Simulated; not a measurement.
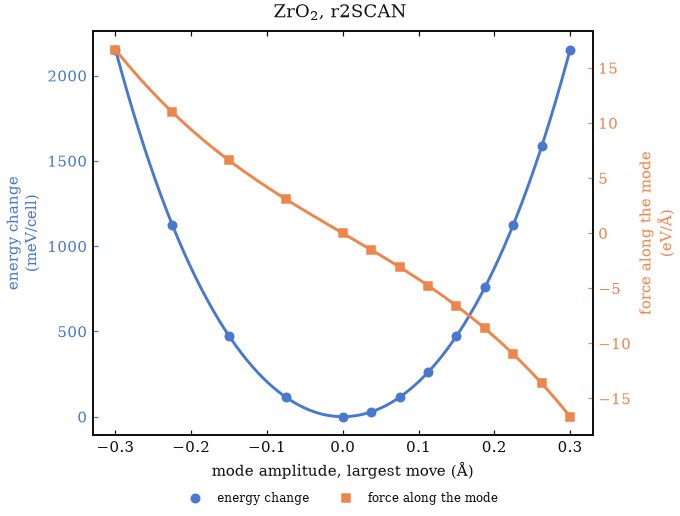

How it was computed, with an electronic-structure code: a normal mode of the cell frozen into a crystal at growing amplitude, by plane-wave density functional theory with PAW datasets, free energies less that of the undisturbed cell; scalar-relativistic. Level: r2SCAN, no spin polarisation.

wave cutoff 500 eV; k mesh 8×8×8; occupations Gaussian; smearing width 0.05 eV; k shift (0, 0, 0) (mesh steps); start as given.

Structure:
```xyz
3
Lattice="0.0000 2.5350 2.5350 2.5350 0.0000 2.5350 2.5350 2.5350 0.0000" Properties=species:S:1:pos:R:3 pbc="T T T"
Zr    0.0000    0.0000    0.0000
O     1.2675    1.2675    1.2675
O     3.8025    3.8025    3.8025
```

Displacement pattern for amplitude 1 (x, y, z for each atom, in the order of the cell):
| atom | x | y | z |
| --- | --- | --- | --- |
| Zr1 | 0.00 | 0.00 | 0.00 |
| O2 | 0.00 | 1.00 | 0.00 |
| O3 | 0.00 | −1.00 | 0.00 |

Caption: Energy change and force along the mode against mode amplitude for ZrO₂, space group Fm-3m (No. 225).

The points at mode amplitude −0.225, −0.075, 0.15 and 0.3 follow from computed ones by symmetry.

The energy rises on both sides of the starting structure, which is therefore the lowest of these points. The energy change is 2152.5 meV/cell at mode amplitude −0.3000 Å and 2152.5 meV/cell at 0.3000 Å; the lowest computed point is at mode amplitude 0.0000 Å (0.0 meV/cell). The force along the mode falls from 16.7 eV/Å at mode amplitude −0.3000 Å to −16.7 eV/Å at 0.3000 Å, and changes sign near 0.000 Å. The harmonic force constant k (E = k x²/2 near the start) is 40.1 eV/Å². The phonon wavenumber is 584 cm⁻¹.

Keep in mind: reference crystal is not relaxed.

Run times: 9 of the runs behind this (r2SCAN single point; inputs of 3 atoms) needed 4.2 to 6.6 s of wall time each (median 4.7 s), on 1 to 2 threads of Arm Neoverse V1 or Intel Xeon at 2.5 GHz (Skylake/Cascade Lake). Launch command of the longest: `dft run input.yaml --threads 1 --pin off --max-ram 2560MiB --backend cpu --events-out ev --progress --plain --runs-dir out`. The hosts were shared, and the program was a development build.
